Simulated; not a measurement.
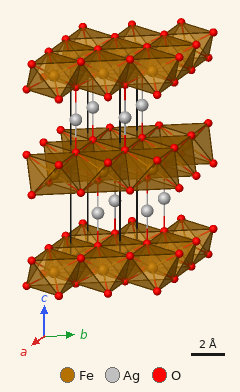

Crystalline FeAgO2 (set up in P6_3/mmc), before the relaxation. The picture is a polyhedral view of the cell of the calculation, repeated 2 × 2 × 1 with one cell outlined, seen slightly off an axis.

These are results of DFT PBE+D3(BJ), scalar-relativistic, plane waves, PAW, not measurements.

Input file:
```yaml
crystal:
  lattice:
    - [3.039, 0.0, 0.0]
    - [-1.5195, 2.6318512021, 0.0]
    - [0.0, 0.0, 12.395]
  atoms:
    - { symbol: Fe, position: [0.0, 0.0, 0.0], spin: 3.97 }
    - { symbol: Fe, position: [0.0, 0.0, 0.5], spin: 3.97 }
    - { symbol: Ag, position: [0.3333333333, 0.6666666667, 0.25] }
    - { symbol: Ag, position: [0.6666666667, 0.3333333333, 0.75] }
    - { symbol: O, position: [0.3333333333, 0.6666666667, 0.0833], spin: 0.29 }
    - { symbol: O, position: [0.6666666667, 0.3333333333, 0.5833], spin: 0.29 }
    - { symbol: O, position: [0.3333333333, 0.6666666667, 0.4167], spin: 0.29 }
    - { symbol: O, position: [0.6666666667, 0.3333333333, 0.9167], spin: 0.29 }
basis:
  ecutwfc: 420
kpoints:
  mp_grid: { grid: [12, 12, 4] }
hamiltonian:
  xc: pbe
  dispersion: d3bj
scf:
  occupations: { method: gaussian, width: 0.1 }
output:
  forces: true
  stress: true
  eigenvalues: true
  populations: true
magnetization:
  spin_polarized: true
relax:
  adjacent_minimum: "off"
  f_tol: 0.02
  max_steps: 70
  cell: { stress_tol: 0.1 }
```

Command:
```bash
dft run input.yaml --threads 2 --pin off --max-ram 5120MiB --backend cpu --events-out ev --progress --plain --runs-dir out
```

**What does the optimiser find from here?**

The largest moves relative to the cell, 0.006 Å, are those of O5, O6, O7 and O8. O6 goes along +c. Fe and Ag stay in place. The drawn cell changes as follows: a = b 3.039 → 3.024 Å (−0.5 %), c 12.395 → 12.537 Å (+1.1 %); the volume changes by +0.1 %. Among the contacts that change: Ag3–O5 2.066 → 2.084 Å. The space group stays P6_3/mmc (No. 194). Over 3 accepted moves (5 points after the start) the energy falls by 11.9 meV per cell of the calculation. The largest force component goes from 0.0059 to 0.0057 eV/Å. The pressure goes from 0.95 to −0.04 GPa. At 2 points the geometry stayed and the basis and grid were re-selected for the new cell (energy shift of 0.8 meV per cell of the calculation at most each time). The run may lie on a higher electronic state than the lowest, so the end point isn't shown to be the ground-state structure.

The end point in the same view:

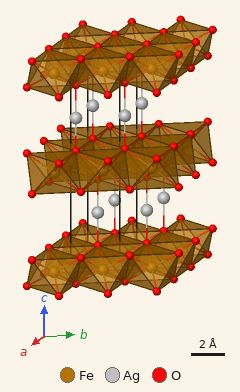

The PBE+D3(BJ) cell relaxation behind this (8 atoms in its input) needed 2.9 min on 2 threads of Arm Neoverse V1, with a peak memory of 0.78 GiB. The host was shared, and the program was a development build.
